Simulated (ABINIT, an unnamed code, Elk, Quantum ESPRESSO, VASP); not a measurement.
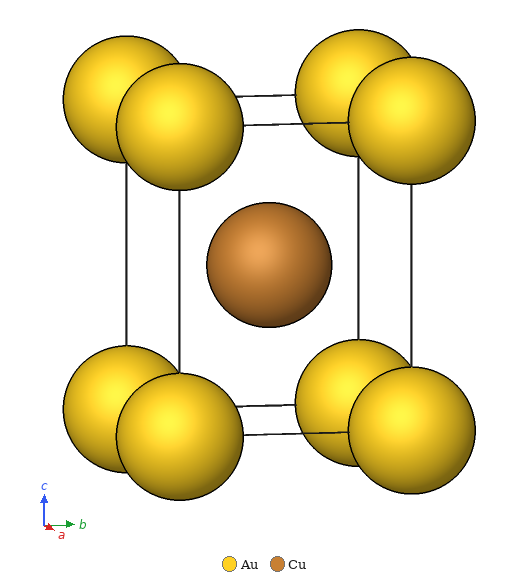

CuAu, CuAu (L1₀) type, space group P4/mmm (No. 123), a = 2.811 Å, b = 2.811 Å, c = 3.685 Å, α = 90.00°, β = 90.00°, γ = 90.00° (14.56 Å³/atom). The figure gives a spheres-only picture of the atoms, viewed slightly off an axis. The box is the conventional unit cell; atoms on or close to its faces, edges and corners are drawn wherever they repeat. The cell is a structure as deposited in the Crystallography Open Database.

The cell was scaled uniformly, at fixed shape and fractional positions, in six programs or potential sets. Alike in all runs: functional PBE; k mesh 9 × 9 × 7 on the run's cell of 2 atoms; occupations fermi-dirac, width 0.05 eV; no spin polarisation; no spin-orbit coupling.

Energies from VASP (PBE potentials, release 64 Au, Cu):

| volume (Å³/atom) | E − E(lowest point) (meV/atom) |
| --- | --- |
| 13.683 | 61.88 |
| 13.974 | 35.65 |
| 14.265 | 17.23 |
| 14.556 | 5.69 |
| 14.847 | 0.18 |
| 15.139 | 0.00 |
| 15.430 | 4.48 |

### What equilibrium volume and bulk modulus do these points give?

V0 = 15.00 Å³/atom, B0 = 141 GPa and B0′ = 5.6. V0 lies 3.1 % above the volume of the cell as given.

The same fit in all programs:

| program | V0 (Å³/atom) | B0 (GPa) | B0′ |
| --- | --- | --- | --- |
| VASP (PBE potentials, release 64 Au, Cu) | 15.00 | 141 | 5.6 |
| Quantum ESPRESSO (SSSP 1.3 efficiency) | 14.94 | 144 | 5.6 |
| unnamed-code LAPW (all-electron) | ? | ? | ? |
| ABINIT (JTH PAW PBE v2.0) | 15.01 | 142 | 5.9 |
| Elk (all-electron) | 14.98 | 142 | 5.6 |
| unnamed code (unnamed-code PAW soft_1) | 14.99 | 142 | 5.6 |

### What does unnamed-code LAPW (all-electron) give?

V0 = 14.99 Å³/atom, B0 = 142 GPa and B0′ = 5.6. The other rows span 14.94 to 15.01 Å³/atom and 141 to 144 GPa.

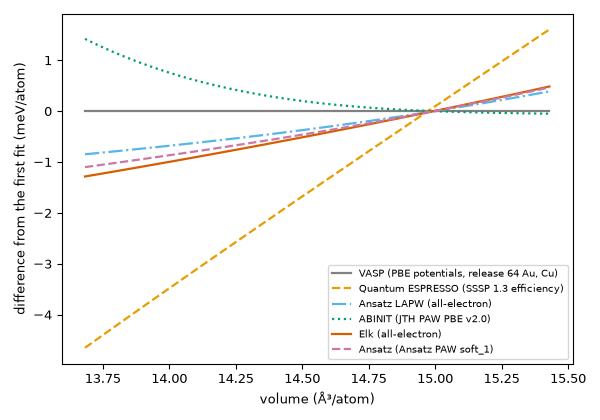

Each fitted curve, counted from its own minimum, less that of VASP (PBE potentials, release 64 Au, Cu). With one functional throughout, the spread comes from potentials, basis sets and numerical settings; B0′ is uncertain by a few tenths over so narrow a range.

Caveat: the cell was scaled at fixed shape and fractional positions, which overstates the stiffness of a crystal with free parameters, most of all of layers and chains; spin-orbit coupling is left out, which matters for Au, if less for volumes and forces than for levels.

Wall-clock times with 2 atoms in the input: PBE equation of state in the unnamed code (2 runs), 16 s to 3.4 min each on one thread. They ran on various Arm Neoverse and Intel Xeon processors. The hosts were shared, so the times are rough. The unnamed code was a development build. The version of Quantum ESPRESSO was 7.5.
